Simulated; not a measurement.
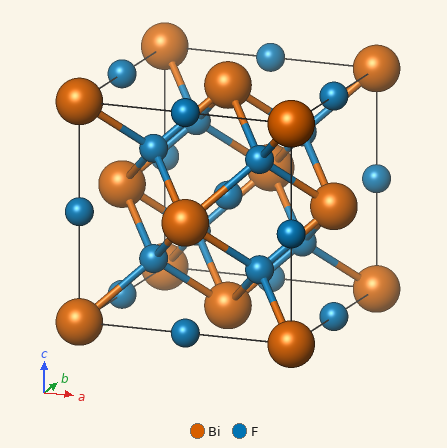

An orthographic ball-and-stick view of the structure, slightly off an axis. The lines enclose the conventional unit cell; boundary atoms appear with their images.

Cell parameters: a = 5.805 Å, b = 5.805 Å, c = 5.805 Å, α = 90.00°, β = 90.00°, γ = 90.00°.

Pairs joined by sticks: Bi–F up to 2.67 Å (cut-off distances).

The composition is BiF$_{3}$.

### What kind of lattice is this?

Face-centred cubic.

### What space-group symmetry does the structure have?

Fm-3m (No. 225), with Bi on 4a, F on 4b and F on 8c.

### What structure family is shown?

D0₃ (BiF₃ or Fe₃Al type).

### How far does the bonding extend?

The bonds build a three-dimensional framework; some F atoms stand without bonds in the drawing.

The structure was taken from a measured structure from the Crystallography Open Database. The cell was then strained or its atoms displaced on purpose. It was the input of a calculation with the program.

At this level of theory the run's own cell isn't at rest (stretched, at -12 GPa), so its distances can differ from those at equilibrium, the more so the softer the solid.

Run time: the run behind this (4 atoms in its input) needed 11 s of wall time on one thread of Arm Neoverse V1, with a peak memory of 0.54 GiB. The command was `dft run input.yaml --threads 1 --pin off --max-ram 4096MiB --backend cpu --events-out ev --progress --plain --runs-dir out`. The host was shared, so the time is rough. The program was a development build.
